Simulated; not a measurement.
Start from this file.

```xyz
4
Lattice="3.8453 0.0000 0.0000 0.0000 3.8453 0.0000 0.0000 0.0000 3.8453" Properties=species:S:1:pos:R:3 pbc="T T T"
Nb    0.0000    0.0000    0.0000
Rh    0.0000    1.9227    1.9227
Rh    1.9227    0.0000    1.9227
Rh    1.9227    1.9227    0.0000
```

> What would you see if this were drawn?

The material is NbRh3. Space group: Pm-3m (No. 221). Lattice: primitive cubic. Prototype: Cu₃Au (L1₂) type. Cell content 1 Nb, 3 Rh; Z = 1. Nb is surrounded by twelve Rh in a cuboctahedral arrangement at 2.72 Å. The coordination shell of Rh holds eight Rh and four Nb in a cuboctahedral arrangement (2.72 Å to Rh, 2.72 Å to Nb). The bonds build a three-dimensional framework.

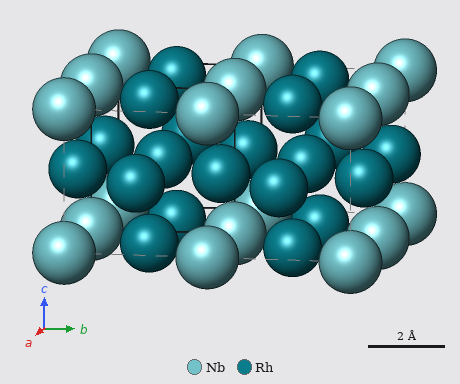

View slightly off an axis, drawn as a spheres-only model. Shown are 2×2×1 repeats of the conventional unit cell, one of them outlined in solid lines.

Its origin is a structure as deposited in the Crystallography Open Database, with elements exchanged, so it need not be a known form of the compound. This is the structure after a relaxation with DFT PBEsol, scalar-relativistic, plane waves, PAW.

The PBEsol cell relaxation behind this (4 atoms in its input) took 58 s on one thread of Arm Neoverse V1, with a peak memory of 0.43 GiB. Launch command: `dft run input.yaml --threads 1 --pin off --max-ram 2560MiB --backend cpu --events-out ev --progress --plain --runs-dir out`. The host was shared, so the time is rough. The program was a development build.
